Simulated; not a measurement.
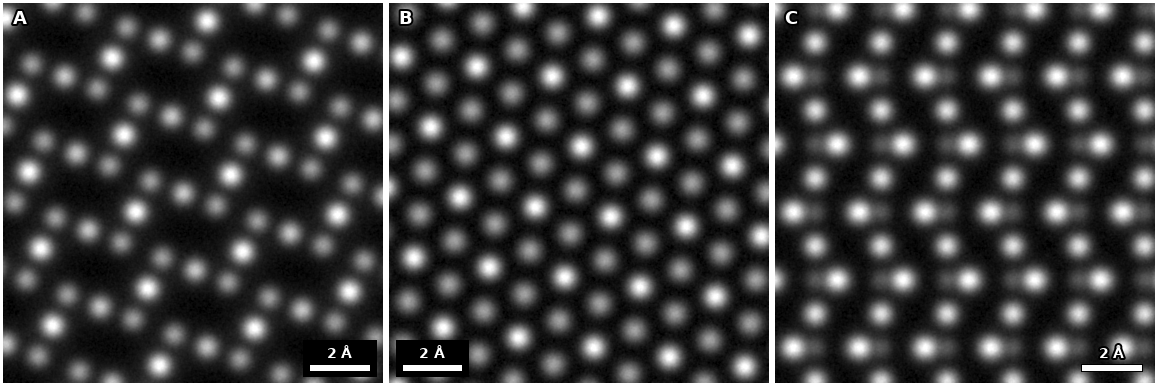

Three views of AlBO3 (R-3c, No. 167) along different zone axes. The image is simulated as a sum over atoms of Z^1.7, blurred by a 0.53 Å probe (no channelling). The probe carries 25 % of its weight in a tail 2.5 times as wide. The display is stretched by a gamma of 0.65; percentages refer to the linear signal. Shot noise was added. Model: the geometry relaxed with DFT PBE, scalar-relativistic, plane waves, PAW.

```cif
data_structure
_symmetry_space_group_name_H-M 'P 1'
_symmetry_Int_Tables_number 1
_cell_length_a 4.5050
_cell_length_b 4.5050
_cell_length_c 13.9212
_cell_angle_alpha 90.000
_cell_angle_beta 90.000
_cell_angle_gamma 120.000
_cell_volume 244.68
loop_
_atom_site_label
_atom_site_type_symbol
_atom_site_fract_x
_atom_site_fract_y
_atom_site_fract_z
_atom_site_occupancy
Al1 Al 0.00000 0.00000 0.50000 1
Al2 Al 0.66667 0.33333 0.33333 1
B1 B 0.33333 0.66667 0.41667 1
B2 B 0.00000 0.00000 0.25000 1
O1 O 0.02563 0.66667 0.41667 1
O2 O 0.33333 0.35897 0.41667 1
O3 O 0.64103 0.97437 0.41667 1
O4 O 0.30770 0.00000 0.25000 1
O5 O 0.00000 0.30770 0.25000 1
O6 O 0.69230 0.69230 0.25000 1
Al3 Al 0.66667 0.33333 0.83333 1
Al4 Al 0.33333 0.66667 0.66667 1
B3 B 0.00000 0.00000 0.75000 1
B4 B 0.66667 0.33333 0.58333 1
O7 O 0.69230 0.00000 0.75000 1
O8 O 0.00000 0.69230 0.75000 1
O9 O 0.30770 0.30770 0.75000 1
O10 O 0.97437 0.33333 0.58333 1
O11 O 0.66667 0.64103 0.58333 1
O12 O 0.35897 0.02563 0.58333 1
Al5 Al 0.33333 0.66667 0.16667 1
Al6 Al 0.00000 0.00000 0.00000 1
B5 B 0.66667 0.33333 0.08333 1
B6 B 0.33333 0.66667 0.91667 1
O13 O 0.35897 0.33333 0.08333 1
O14 O 0.66667 0.02563 0.08333 1
O15 O 0.97437 0.64103 0.08333 1
O16 O 0.64103 0.66667 0.91667 1
O17 O 0.33333 0.97437 0.91667 1
O18 O 0.02563 0.35897 0.91667 1
```

Match the panels to the zone axes [001], [100] and [210].

A is [100]: projected cell 2.66 × 3.49 Å, 102°, plane group p2. B is [001]: projected cell 2.60 × 2.60 Å, 120°, plane group p6mm. C is [210]: projected cell 2.25 × 4.64 Å, 90°, plane group p2mg.

Time and hardware: the PBE cell relaxation behind this (10 atoms in its input) needed 18 s on one thread of Arm Neoverse V2, with a peak memory of 0.38 GiB. Command: `dft run input.yaml --threads 1 --pin off --max-ram 2560MiB --backend cpu --events-out ev --progress --plain --runs-dir out`. The host was shared with other jobs. The program was a development build.
